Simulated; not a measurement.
Take the following structure.

```xyz
8
Lattice="5.4610 0.0000 0.0000 0.0000 5.4610 0.0000 0.0000 0.0000 5.4610" Properties=species:S:1:pos:R:3 pbc="T T T"
Ho    0.0000    0.0000    0.0000
S     2.7305    0.0000    0.0000
Ho    0.0000    2.7305    2.7305
S     2.7305    2.7305    2.7305
Ho    2.7305    0.0000    2.7305
S     0.0000    0.0000    2.7305
Ho    2.7305    2.7305    0.0000
S     0.0000    2.7305    0.0000
```

**What does this file describe?**

Its composition is HoS. Symmetry: Fm-3m (No. 225), face-centred cubic lattice. This arrangement goes by the name rock salt (NaCl type). Counting shared atoms by their share gives 4 Ho, 4 S, or 8 atoms. Ho is coordinated by six S in an octahedral arrangement at 2.73 Å. The S atoms are each bonded to six Ho in an octahedral arrangement at 2.73 Å. The bonds build a three-dimensional framework.

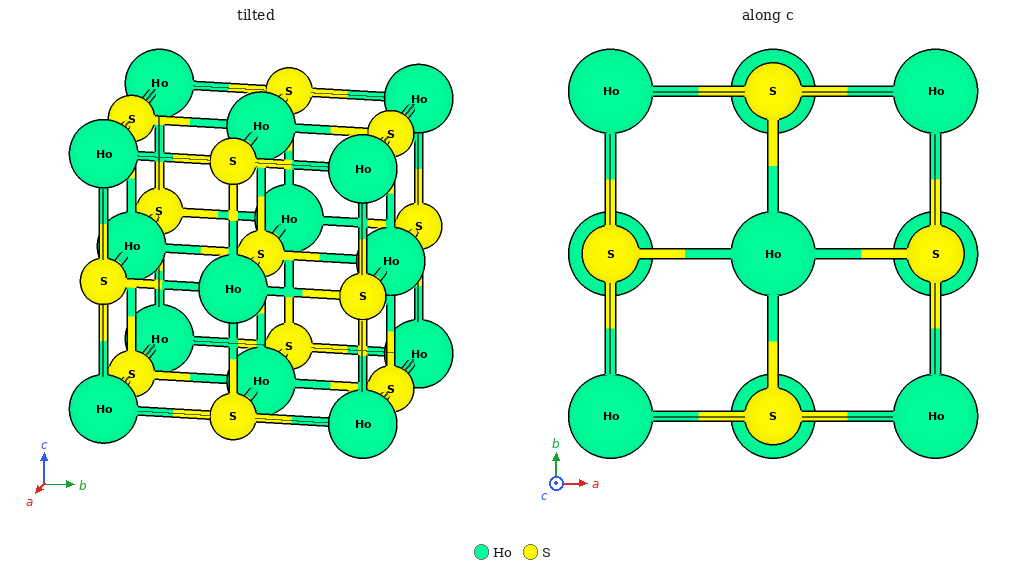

Crystal structure, ball-and-stick style, seen slightly off an axis and along the c axis. The outline marks the conventional unit cell. Colours: holmium green, sulfur yellow.

Origin of the cell: a structure as deposited in the Crystallography Open Database. Earlier steps of the study may have refined or changed the cell and positions. The program was used for an electronic-structure calculation on it.

At this level of theory the cell isn't at rest (compressed, at 7 GPa), so its distances can differ from those at equilibrium, the more so the softer the solid.

Run time: the run behind this (2 atoms in its input) took 23 min of wall time on one thread (processor not recorded). The program was a development build.
